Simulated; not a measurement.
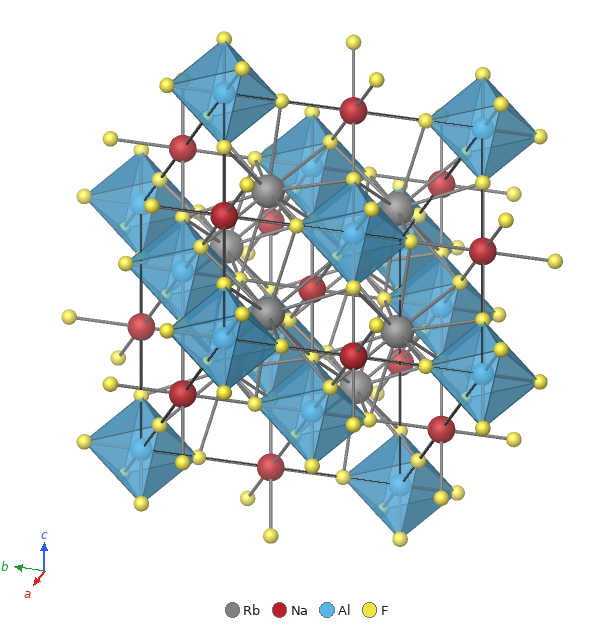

Drawn in the polyhedral manner and seen from a general direction. Atoms at the boundary of the conventional unit cell (the box) are drawn once for each face, edge or corner they touch. A few atoms beyond the faces are included.

Rb2NaAlF6, space group Fm-3m (No. 225), a = 8.27 Å, b = 8.27 Å, c = 8.27 Å, α = 90.00°, β = 90.00°, γ = 90.00°.

Run with an electronic-structure code, DFT r2SCAN, scalar-relativistic, plane waves, PAW and these settings: a basis cut at 500 eV, k-points about 0.22 Å⁻¹ apart, Gaussian smearing of 0.02 eV, no spin polarisation.

**Is the electronic structure metallic or gapped?**

An insulator at this level, with a gap of 8.15 eV on the k-mesh (the true edges may lie between mesh points, so the gap can be somewhat smaller).

The model was built from a structure listed in the Materials Project. The geometry was optimised with DFT r2SCAN, scalar-relativistic, plane waves, PAW.

The r2SCAN cell relaxation behind this (10 atoms in its input) took 39 s of wall time on one thread of Intel Xeon Platinum 8259CL (Skylake/Cascade Lake), with a peak memory of 0.87 GiB. The host was shared, so the time is rough. The program was a development build.
